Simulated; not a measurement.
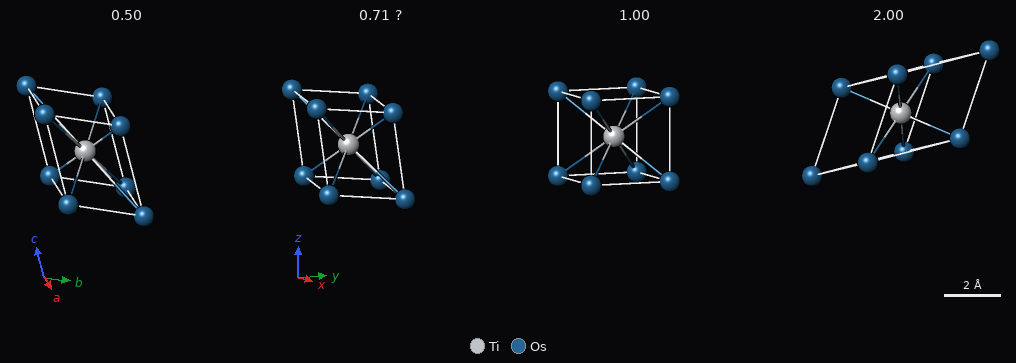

Energy scan for solid TiOs (Pm-3m), in which the ratio of the cell's length along [111] to its lengths across, counted as 1 for the reference, is changed at fixed volume (a trigonal path), with the atoms kept at their fractional coordinates. x, y and z are the Cartesian axes of the input. The picture is a ball-and-stick view of the cell of the calculation, seen slightly off an axis.

Level of theory: DFT PBEsol, scalar-relativistic, plane waves, PAW. Settings: plane-wave cutoff 420 eV; k-point mesh 18 × 18 × 18; occupations gaussian; smearing width 0.15 eV; no spin polarisation. Energies (free energies at the smearing named) are counted from the cell as listed in its source, which wasn't relaxed.

```
axial ratio over its reference value  E − E(ref) (meV/atom)
                                0.50                   7989
                                0.60                   3395
                                0.71                      ?
                                0.85                    231
                                0.93                     41
                                1.00                      0
                                1.08                     40
                                1.20                    206
                                1.41                    634
                                1.70                   1145
                                2.00                   1300
```

Estimate the missing energy from the other rows, and compare with the calculation.

Answer. A straight line between the two neighbours gives 2003 meV/atom. A cubic through the four nearest rows (0.50, 0.60, 0.85, 0.93) gives, with Lagrange weights, (−0.2251)(7989) + (0.7840)(3395) + (0.7260)(231) + (−0.2849)(41) = 1019 meV/atom. The calculation gives 1245 meV/atom, so the cubic is 226 meV/atom too low and the straight line 758 meV/atom too high, as the curve bends upwards here.

The whole profile:

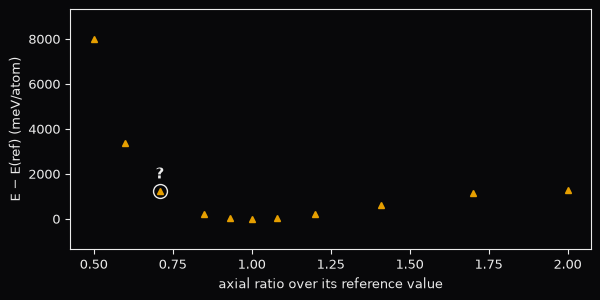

Timing: 11 of the runs behind this (PBEsol single point; inputs of 2 atoms) needed 5 to 22 s of wall time each (median 16 s), on one thread of Arm Neoverse V1. Launch command: `dft run input.yaml --threads 1 --pin off --max-ram 2560MiB --backend cpu --events-out ev --progress --plain --runs-dir out`. The hosts were shared with other jobs. The program was a development build.
